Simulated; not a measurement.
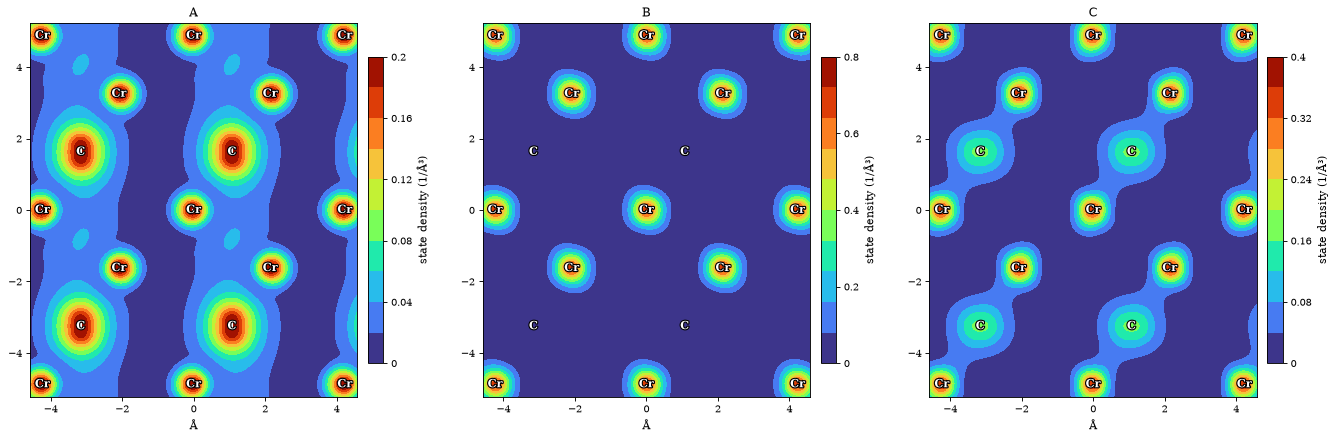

Cr$_{2}$C: densities of the states in three energy windows, on the (110) plane of the conventional cell.

Space group P-3m1; the calculation finds a residual pressure of about 4 GPa at this fixed cell; computed without spin polarisation. The cell comes from a database of computed structures, not from a measurement.

The calculation used DFT PBE, scalar-relativistic, plane waves, PAW.

The plotted fields are those of the smooth pseudo-waves, so they aren't physical inside the PAW spheres.

Match the panels to the energy ranges (zero at the Fermi level): −7.7 to −5.1 eV, −5.1 to −2.6 eV and −1.2 to 0.0 eV.

Panel A: −7.7 to −5.1 eV, the lower third of the occupied valence band, mainly C 2p (50 %) and Cr 3d (40 %).
Panel B: −1.2 to 0.0 eV, the filled states just under the Fermi level, mainly Cr 3d (95 %).
Panel C: −5.1 to −2.6 eV, the middle third of the occupied valence band, mainly Cr 3d (65 %) and C 2p (30 %).
The characters are Löwdin shares on a minimal set of atomic orbitals.

Run time: 10 s on 1 thread of Arm Neoverse N1, with other jobs on the host, peak memory 0.36 GiB.
